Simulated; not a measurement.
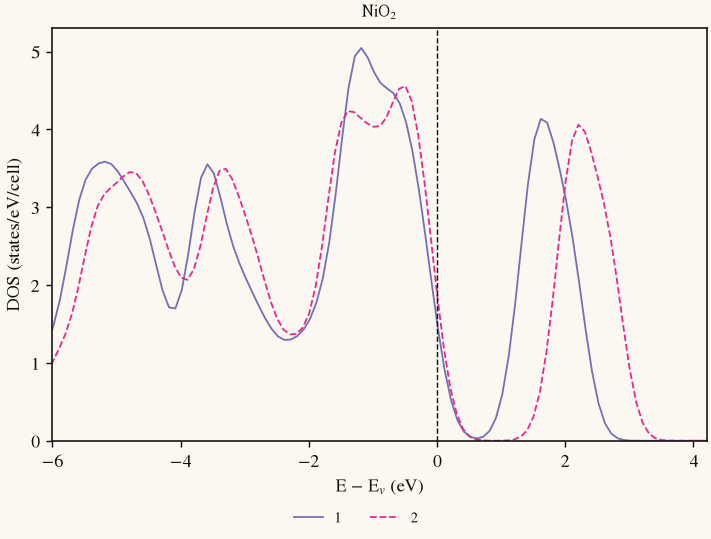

Total densities of states of NiO₂, space group R-3m, 3 atoms in the primitive cell (a = 2.804 Å, c = 20.923 Å (hexagonal axes)), by two methods on the same cell. The DOS curves are built from the levels of the k mesh with Gaussians 0.55 eV wide, which also blur the band edges; ripples of that width can come from the mesh. Each is counted from its own valence-band top.

Which curve is which? The methods: LDA, r2SCAN.

Answer. 1 is LDA; 2 is r2SCAN. LDA gives a gap of 1.21 eV and r2SCAN gives a gap of 1.78 eV.

Settings. LDA: all-electron LAPW, collinear spin, ferromagnetic start that ends with little or no moment, no spin-orbit coupling, 11×11×11 k mesh, Fermi-Dirac smearing of 0.05 eV. r2SCAN: all-electron LAPW, collinear spin, ferromagnetic start that ends with little or no moment, no spin-orbit coupling, 11×11×11 k mesh, Fermi-Dirac smearing of 0.05 eV.

Gaps are the smallest over all k points computed. The cell is at −4 GPa in r2SCAN and −8 GPa in LDA. LDA, GGA and most meta-GGA functionals understate gaps. The cell comes from a database of computed structures, and whether it is the stable form of this composition wasn't checked.

Wall-clock times with 3 atoms in the input: LDA band structure, 2.5 min; r2SCAN band structure, 4.3 min. They ran on 4 threads of Intel Xeon at 2.5 GHz (Skylake/Cascade Lake). The times give a sense of scale, and aren't a controlled comparison. The hosts were shared, so the times are rough. The program was a development build.
